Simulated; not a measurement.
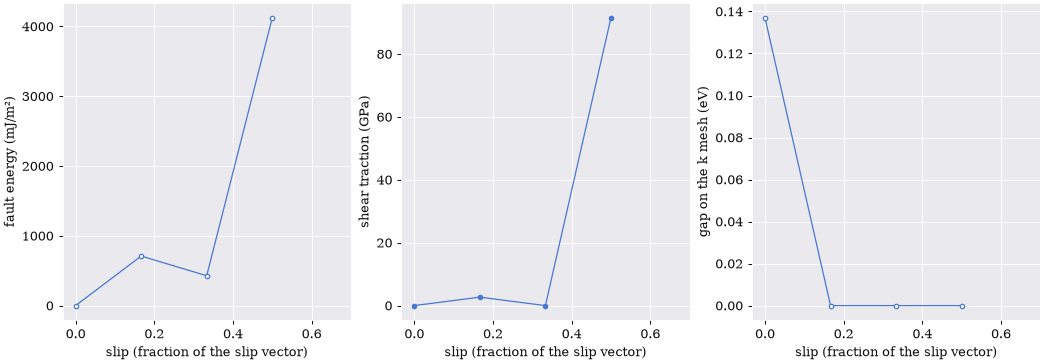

The figure shows the fault energy, shear traction and gap on the k mesh against slip for Ge₂Sb₂Te₅, space group P-3m1 (No. 164).

Starting cell:
```
CELL_PARAMETERS angstrom
-4.26383 0.00000 0.00000
-2.13191 -3.69258 0.00000
0.00000 0.00000 18.06574
ATOMIC_POSITIONS crystal
Ge 0.00000 0.00000 0.49268
Ge 0.00000 0.00000 0.82852
Sb 0.33333 0.33333 0.27286
Sb 0.66667 0.66667 0.04834
Te 0.00000 0.00000 0.16060
Te 0.33333 0.33333 0.95167
Te 0.66667 0.66667 0.36953
Te 0.33333 0.33333 0.57100
Te 0.66667 0.66667 0.75020
```

Method: rigid slide of a crystal across a plane by tilting cell vector c, one fault a cell, unrelaxed, by plane-wave density functional theory with PAW datasets, free energies less that of the undisturbed cell; scalar-relativistic. Level: PBE, no spin polarisation.

wave cutoff 420 eV; k mesh 11×11×3; occupations Gaussian; smearing width 0.15 eV; k shift (0, 0, 0) (mesh steps); start relaxed; height of the cut 0 (fraction of cell vector c); slip vector (1, 1) (multiples of cell vectors a and b).

The point at slip 0.6667 is left out of the plot. What does the calculation give there?

```
slip (fraction of the slip vector)  fault energy (mJ/m²)  shear traction (GPa)  gap on the k mesh (eV)
                            0.6667               17984.7                 -0.09                   0.000
```

Keep in mind: atoms far too close at some points of the scan; odd k mesh can miss points on the zone edge.

Time and hardware: 5 of the runs behind this (PBE single point; inputs of 9 atoms) took 34 s to 2 min of wall time each (median 1.8 min), on 2 threads of Arm Neoverse V2. Launch command: `dft run input.yaml --threads 2 --pin off --max-ram 5120MiB --backend cpu --events-out ev --progress --plain --runs-dir out`. The hosts were shared, so the times are rough. The program was a development build.
